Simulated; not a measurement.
SnO2

The calculation's input:

```
crystal:
  lattice:
    - [4.827190347, -4.827190347, 0.0]
    - [-4.827190347, -4.827190347, 0.0]
    - [0.0, 4.827190347, -6.4763044993]
  atoms:
    - { symbol: Sn, position: [0.625, 0.125, 0.25] }
    - { symbol: Sn, position: [0.375, 0.875, 0.75] }
    - { symbol: Sn, position: [0.125, 0.625, 0.25] }
    - { symbol: Sn, position: [0.875, 0.375, 0.75] }
    - { symbol: Sn, position: [0.25, 0.25, 0.5] }
    - { symbol: Sn, position: [0.0, 1.0, 0.0] }
    - { symbol: Sn, position: [0.75, 0.75, 0.5] }
    - { symbol: Sn, position: [0.5, 0.5, 0.0] }
    - { symbol: O, position: [0.3184234766, 0.125, 0.25] }
    - { symbol: O, position: [0.0684234766, 0.875, 0.75] }
    - { symbol: O, position: [0.8184234766, 0.625, 0.25] }
    - { symbol: O, position: [0.5684234766, 0.375, 0.75] }
    - { symbol: O, position: [0.9315765234, 0.125, 0.25] }
    - { symbol: O, position: [0.6815765234, 0.875, 0.75] }
    - { symbol: O, position: [0.4315765234, 0.625, 0.25] }
    - { symbol: O, position: [0.1815765234, 0.375, 0.75] }
    - { symbol: O, position: [0.75, 0.4434234766, 0.5] }
    - { symbol: O, position: [0.5, 0.1934234766, 0.0] }
    - { symbol: O, position: [0.25, 0.9434234766, 0.5] }
    - { symbol: O, position: [0.0, 0.6934234766, 0.0] }
    - { symbol: O, position: [0.75, 0.0565765234, 0.5] }
    - { symbol: O, position: [0.5, 0.8065765234, 0.0] }
    - { symbol: O, position: [0.25, 0.5565765234, 0.5] }
    - { symbol: O, position: [0.0, 0.3065765234, 0.0] }
basis:
  ecutwfc: 420
  xc_grid: 2
kpoints:
  mp_grid: { grid: [3, 3, 3], shift: [0.0, 0.0, 0.0] }
hamiltonian:
  xc: pbe
scf:
  occupations: { method: gaussian, width: 0.01 }
output:
  forces: true
  stress: true
  eigenvalues: true
  write_density: true
  write_potential: true
  elf: true
  volumetric_format: npy
```

Command:

```sh
dft run input.yaml --threads 4 --pin off --max-ram 10240MiB --backend cpu --events-out ev --progress --plain --runs-dir out
```

Space group P4₂/mnm; a cell that goes back to a database of computed crystals (as listed there, or changed since), not necessarily the ambient phase.

The calculation used DFT PBE, scalar-relativistic, plane waves, PAW.

Question: Predict the valence pseudo-density and electron localisation function between the atoms.

Answer: Sn–O (2.09 Å): ρ at the midpoint is about 0.61 e/Å³; the ELF peaks at about 0.80 in the valence shell of O, 0.6 Å from its nucleus, and is about 0.25 at the midpoint (no shared electron pair shows on this line).

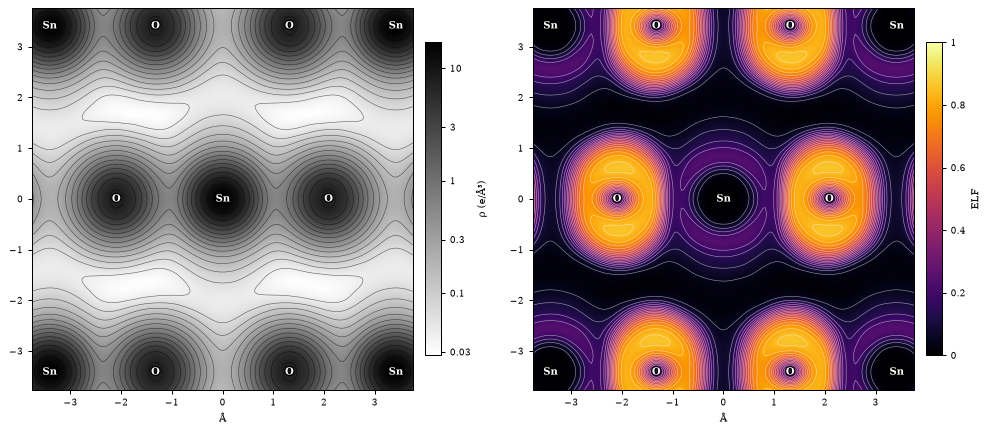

Computed valence pseudo-density and electron localisation function on the (001) plane of the calculation cell, in this order. 

Run time: a run of the PBE single point behind this (24 atoms in its input) took 4.1 s of wall time on 4 threads of Intel Xeon Platinum 8488C (Sapphire Rapids), with a peak memory of 1.2 GiB. The host was shared, and the program was a development build.
